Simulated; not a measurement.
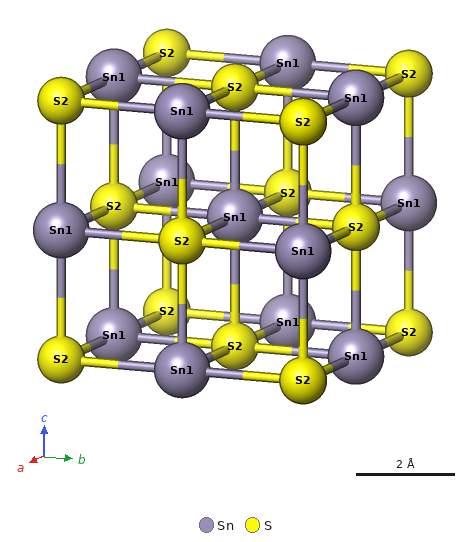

Figure 1. The structure (ball-and-stick view of the cell 4 times as large as that of the calculation, set on its symmetry axes, seen slightly off an axis; atoms are numbered from 1 in the order of the input).

# Two runs on SnS

System: SnS (Fm-3m, 2 atoms in the cell).
Method of the first run: DFT, PBE, dispersion d3bj, plane waves, PAW, no spin polarisation.

The structure derives from an entry of the Crystallography Open Database. Text and figures count atoms from 1; the logs count them from 0 in places.

Input file, the first run:
```yaml
crystal:
  lattice:
    - [0.0, 2.709544665, 2.709544665]
    - [2.709544665, 0.0, 2.709544665]
    - [2.709544665, 2.709544665, 0.0]
  atoms:
    - { symbol: Sn, position: [0.5, 0.5, 0.5] }
    - { symbol: S, position: [0.0, 0.0, 0.0] }
basis:
  ecutwfc: 420
kpoints:
  mp_grid: { grid: [8, 8, 8] }
hamiltonian:
  xc: pbe
  dispersion: d3bj
scf:
  occupations: { method: methfessel_paxton, width: 0.15 }
output:
  forces: true
  eigenvalues: true
  stress: true
```

Launched with:
```bash
dft run input.yaml --threads 1 --pin off --max-ram 3072MiB --backend cpu --events-out ev --progress --plain --runs-dir out
```

Hardware: 1 thread of Intel Xeon @ 2.50GHz (Skylake/Cascade Lake), 189 GiB of memory available, shared host.

Output, shortened to warnings, some set-up lines, iterations and results (the first run):
```
WARN: on these k-points the computed levels leave a gap of 0.5473 eV at the electron count, 3.6 widths of the methfessel_paxton smearing (0.1500 eV); against the step filling of these same bands (every level under the gap full, every level over it empty) smearing changes F+E_penalty+E_count by +0.111 meV and its σ→0 estimate by -0.090 meV; at least one of the two is larger in size than the energy …
Basis set: ecut = 420 eV, 749 PW (Γ), exchange–correlation on 54×54×54 points (8 copies of the dense FFT grid, shifted against one another)
Symmetry: 48 space group operations
k-points: 29 of 512
Initial density: superposition of atomic densities (neutral atoms: chi_scale 0, normalization atom), corrected by the library's trained network
[...]
SCF iter   1: F=—  HF=-6927.424002 eV  |F-HF|=—  |Δ(HF+E_count)|=         —  Δρ=1.09e-3  dr2=2.79e-4  ethr=1.77e-3  ⟨swp⟩=5.3  Hψ=2290  notcnv=0
SCF iter   2: F=—  HF=-6927.423002 eV  |F-HF|=—  |Δ(HF+E_count)|=   1.00e-3  S|Δr|=    0.00e0  Δρ=6.92e-4  dr2=1.21e-4  ethr=1.39e-6  ⟨swp⟩=2.2  Hψ=936  notcnv=0
SCF iter   3: F=—  HF=-6927.423017 eV  |F-HF|=—  |Δ(HF+E_count)|=   1.44e-5  S|Δr|=    0.00e0  Δρ=2.81e-4  dr2=1.85e-5  ethr=6.05e-7  ⟨swp⟩=2.1  Hψ=660  notcnv=0
SCF iter   4: F=—  HF=-6927.423033 eV  |F-HF|=—  |Δ(HF+E_count)|=   1.70e-5  S|Δr|=    0.00e0  Δρ=1.29e-4  dr2=5.16e-6  ethr=9.26e-8  ⟨swp⟩=2.0  Hψ=664  notcnv=0
SCF iter   5: F=—  HF=-6927.423034 eV  |F-HF|=—  |Δ(HF+E_count)|=   9.61e-7  S|Δr|=    0.00e0  Δρ=6.33e-5  dr2=1.35e-6  ethr=2.58e-8  ⟨swp⟩=2.0  Hψ=673  notcnv=0
SCF iter   6: F=-6927.423034 eV  HF=-6927.423034 eV  |F-HF|=3.11e-8  |Δ(HF+E_count)|=   7.98e-7  S|Δr|=    0.00e0  Δρ=8.75e-6  dr2=2.50e-8  ethr=5.00e-10  ⟨swp⟩=3.4  Hψ=1711  …
SCF 1 converged in 6 iterations: F = -6927.423034 eV  dr2 = 2.50e-8
SCF converged after 6 iterations
Stability not checked: this state was not tested for a lower state beside it, because cold or Methfessel-Paxton smearing, or corrected tetrahedra, fill the levels in a way that the test cannot read (fill_not_monotonic; see scf.lower_state_search)
Free energy (F): -6927.423034 eV
Harris-Foulkes:  -6927.423034 eV  (|F-HF|=3.11e-8)
Internal energy: -6927.423838 eV  (E = F + TS)
E sigma→0 (E₀):  -6927.423235 eV
Entropy (-TS):   0.000805 eV (0.402 meV/atom)
Fermi energy:    12.312684 eV
Step filling:    the computed levels leave a gap of 0.5473 eV = 3.6 smearing widths at the electron count; against every level under it full and every level over it empty, smearing changes F+E_penalty+E_count by +0.111 meV and its σ→0 estimate by -0.090 meV
--- Per-component energies (eV) ---
  E_band       = -46.224573
  E_kinetic    = 297.942472
  E_local      = -897.803055  (includes V_loc(G=0)·N_el)
  E_nonlocal   = -3.535161
  E_hartree    = 550.054297
  E_xc         = -483.201060
  E_vxc        = -187.817668  (∫ρ·V_xc dr)
  E_paw        = -4733.600101  (= ΣΔE_a)
  E_vpaw       = -355.112379  (= ΣTr[D̂ρ^β])
  E_aug_tail   = 0.000001  (compensation charges beyond the density's cutoff)
  E_ewald      = -1656.454241
  E_disp       = -0.826990  (pairwise vdW)
  E_smearing   = 0.000805  (= −TS)
  E_closure    = -0.000000  (closes the sum)
  Σ components = -6927.423034   (vs F -6927.423034, Δ=0.00e0)
--- Forces (eV/Å), atoms counted from 1 ---
  atom   1  Sn     0.00000000    -0.00000000    -0.00000000
  atom   2  S     -0.00000000     0.00000000     0.00000000
  max |Σ_I F_I| component: 2.68e-29 eV/Å
--- Stress (GPa, compression-positive) ---
       16.007768      -0.000000      -0.000000
        0.000000      16.007768       0.000000
       -0.000000       0.000000      16.007768
  P = ⅓ Tr σ = 16.0078 GPa (160.078 kbar)
```

For the second run the input was changed thus:
```diff
-    - [0.0, 2.709544665, 2.709544665]
-    - [2.709544665, 0.0, 2.709544665]
-    - [2.709544665, 2.709544665, 0.0]
+    - [0.0, 2.8837995669, 2.8837995669]
+    - [2.8837995669, 0.0, 2.8837995669]
+    - [2.8837995669, 2.8837995669, 0.0]
+  precision: f64
-  occupations: { method: methfessel_paxton, width: 0.15 }
+  occupations: { method: fixed }
+  eigensolver: { kind: davidson }
```

How does the second run compare with the first run?

With the same functional and potentials, the second run lies 174.6 meV per atom lower (other lines of the input change too). The gap on the mesh goes from 0.55 to 0.66 eV. The pressure goes from 16.01 to 0.01 GPa. The volume per atom goes from 19.89 to 23.98 Å³. The number of SCF iterations is the same. The plane waves at Γ go from 749 to 941. On the same kind of shared host the second run took about 1.6 times as long.

Output, shortened to warnings, some set-up lines, iterations and results (the second run):
```
Basis set: ecut = 420 eV, 941 PW (Γ), exchange–correlation on 60×60×60 points (8 copies of the dense FFT grid, shifted against one another)
Symmetry: 48 space group operations
k-points: 29 of 512
Initial density: superposition of atomic densities (neutral atoms: chi_scale 0, normalization atom), corrected by the library's trained network
[...]
SCF iter   1: F=—  HF=-6927.771588 eV  |F-HF|=—  |Δ(HF+E_count)|=         —  Δρ=5.12e-4  dr2=6.65e-5  ethr=1.77e-3  ⟨swp⟩=9.9  Hψ=1967  notcnv=0
SCF iter   2: F=—  HF=-6927.772101 eV  |F-HF|=—  |Δ(HF+E_count)|=   5.13e-4  Δρ=2.87e-4  dr2=2.19e-5  ethr=3.32e-7  ⟨swp⟩=6.9  Hψ=2002  notcnv=0  defer=35
SCF iter   3: F=—  HF=-6927.772152 eV  |F-HF|=—  |Δ(HF+E_count)|=   5.14e-5  Δρ=5.96e-5  dr2=1.33e-6  ethr=6.90e-9  ⟨swp⟩=4.0  Hψ=2136  notcnv=0  defer=5
SCF iter   4: F=—  HF=-6927.772152 eV  |F-HF|=—  |Δ(HF+E_count)|=   5.18e-7  Δρ=2.08e-5  dr2=2.55e-7  ethr=6.65e-9  ⟨swp⟩=3.9  Hψ=1194  notcnv=0
SCF iter   5: F=-6927.772152 eV  HF=-6927.772152 eV  |F-HF|=5.10e-9  |Δ(HF+E_count)|=   5.79e-8  Δρ=1.08e-5  dr2=3.03e-8  ethr=1.27e-9  ⟨swp⟩=3.1  Hψ=974  notcnv=0
SCF iter   6: F=-6927.772152 eV  HF=-6927.772152 eV  |F-HF|=3.37e-9  |Δ(HF+E_count)|=   5.50e-9  Δρ=4.37e-6  dr2=5.58e-9  ethr=1.52e-10  ⟨swp⟩=3.8  Hψ=1195  notcnv=0  defer=1
SCF 1 converged in 6 iterations: F = -6927.772152 eV  dr2 = 5.58e-9
  Residual-converged pass: ⟨swp⟩=2.4  Hψ=799  notcnv=0  max |occ|·‖R‖ = 6.6e-6 eV (tolerance 6.7e-6 eV)  dr2=5.63e-9  dr2_onsite=8.38e-10  max |Δocc| = 0.0e0
SCF converged after 6 iterations
Free energy (F): -6927.772152 eV
Harris-Foulkes:  -6927.772152 eV  (|F-HF|=3.37e-9)
Internal energy: -6927.772152 eV  (E = F + TS)
E sigma→0 (E₀):  -6927.772152 eV
Fermi energy:    8.907880 eV
--- Per-component energies (eV) ---
  E_band       = -96.612491
  E_kinetic    = 291.608138
  E_local      = -1043.535635  (includes V_loc(G=0)·N_el)
  E_nonlocal   = -4.303508
  E_hartree    = 598.790942
  E_xc         = -480.769642
  E_vxc        = -184.422251  (∫ρ·V_xc dr)
  E_paw        = -4732.516559  (= ΣΔE_a)
  E_vpaw       = -353.541049  (= ΣTr[D̂ρ^β])
  E_aug_tail   = 0.000001  (compensation charges beyond the density's cutoff)
  E_ewald      = -1556.362239
  E_disp       = -0.683650  (pairwise vdW)
  E_smearing   = -0.000000  (= −TS)
  E_closure    = -0.000000  (closes the sum)
  Σ components = -6927.772152   (vs F -6927.772152, Δ=0.00e0)
--- Forces (eV/Å), atoms counted from 1 ---
  atom   1  Sn     0.00000000    -0.00000000    -0.00000000
  atom   2  S     -0.00000000     0.00000000     0.00000000
  max |Σ_I F_I| component: 6.91e-29 eV/Å
--- Stress (GPa, compression-positive) ---
        0.007500       0.000000      -0.000000
        0.000000       0.007500       0.000000
        0.000000       0.000000       0.007500
  P = ⅓ Tr σ = 0.0075 GPa (0.075 kbar)
```

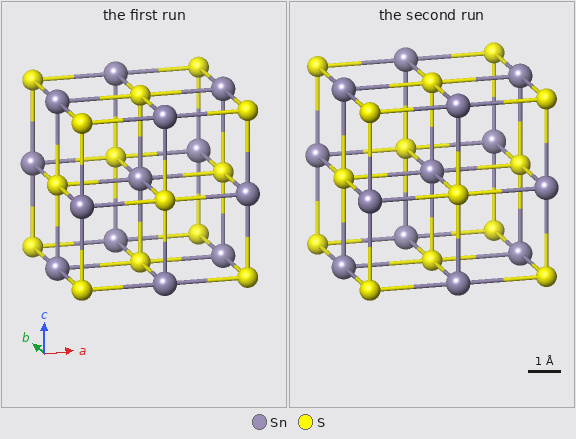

Figure 2. The two input geometries at one scale (ball-and-stick view of the cell 4 times as large as that of the calculation, set on its symmetry axes, seen slightly off an axis). No atom moves by more than 0.005 Å relative to the cell. The drawn cell changes as follows: a = b = c 5.419 → 5.768 Å (+6.4 %); the volume changes by +20.6 %. Among the contacts that change: S–Sn 2.710 → 2.884 Å.

The two runs side by side:

| quantity | the first run | the second run |
| --- | --- | --- |
| outcome | converged | converged |
| free energy per atom (eV) | −3463.7115 | −3463.8861 |
| gap on the mesh (eV) | 0.55 | 0.66 |
| pressure (GPa) | 16.01 | 0.01 |
| volume per atom (Å³) | 19.89 | 23.98 |
| largest force (eV/Å) | 0.000 | 0.000 |
| SCF iterations | 6 | 6 |
| irreducible k-points | 29 | 29 |
| plane waves at Γ | 749 | 941 |
| wall time (shared host) | 2.3 s | 3.7 s |

For the first run: The cell is under a pressure of 16.0 GPa at this level, so it is not at its volume of zero pressure.
